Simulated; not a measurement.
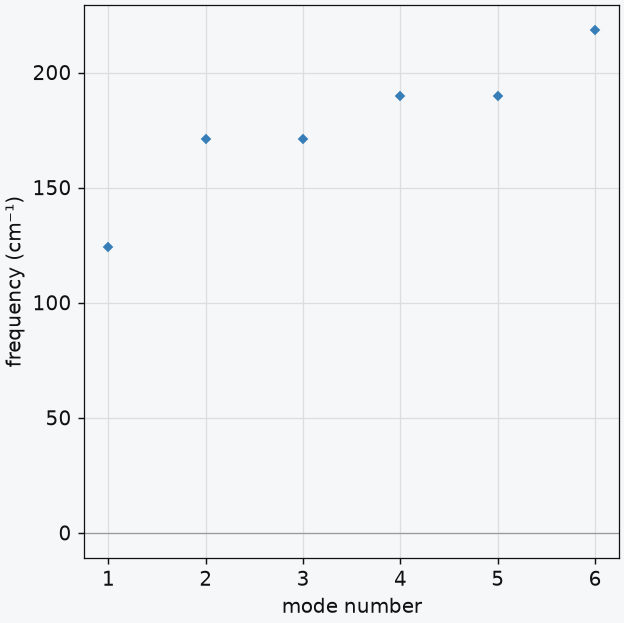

The picture above shows the zone-centre optical phonon frequencies (the three acoustic modes are left out).

Method: harmonic phonon frequencies at the zone centre with atoms at rest in the given cell, without the long-range term of polar modes, the three translations left out, imaginary frequencies are negative; plane waves with PAW datasets, Γ-centred k mesh. Level: PBEsol, no spin polarisation.

For which of these solids was it computed?
A. TaN, P6_3mc (No. 186), 12.8 Å³/atom
B. Ti, P6/mmm (No. 191), 16.5 Å³/atom
C. BN, R3m (No. 160), 8.9 Å³/atom

Answer. B, Ti: modes from 124.1 to 218.4 cm⁻¹. The others give: TaN, modes from 82.6 to 660.7 cm⁻¹; BN, modes from 744.9 to 1367.8 cm⁻¹.

For TaN, limits of the calculation: metal sensitive to the k mesh.

For Ti, limits of the calculation: lies under the reference phase in this functional; metal sensitive to the k mesh.

Timing: 3 timed runs behind this (PBEsol phonon) took 64 s to 4.6 min of wall time each, on one thread of various AMD EPYC, Arm Neoverse and Intel Xeon processors. The hosts were shared with other jobs. The program was a development build.
